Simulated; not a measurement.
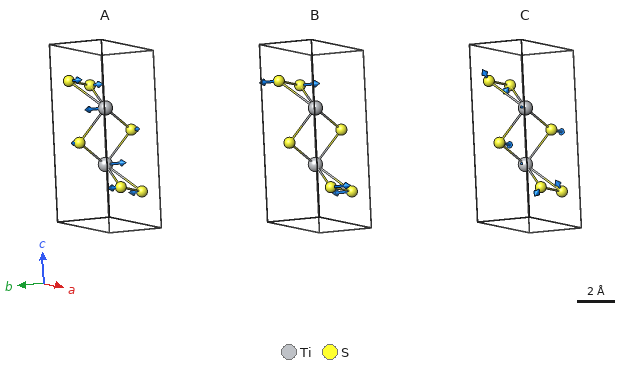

Modes of a crystal of TiS3, space group P2₁/m (No. 11), at the zone centre. The blue arrows are the displacements of the atoms (eigenvector over the root of the mass), of arbitrary overall length and sign. Style: ball-and-stick. Shown: the cell of the calculation, from a free direction.

Level of theory: DFT PBE, scalar-relativistic, plane waves, PAW.

Frequencies are those without the non-analytic (LO–TO) term.

### Give the symmetry species and the selection rules of each.

A is B_g, Raman-active by symmetry (254 cm⁻¹). B is A_u, infrared-active by symmetry (73 cm⁻¹). C is B_u, infrared-active by symmetry (197 cm⁻¹). The crystal has a centre of inversion, so no mode is both.

Limits of the set-up: layers or molecules are held without a dispersion correction, so any spacing between them is unreliable.

The PBE phonon run behind this took 20 min on one thread of Intel Xeon Platinum 8488C (Sapphire Rapids), with a peak memory of 1.8 GiB. The host was shared, and the program was a development build.
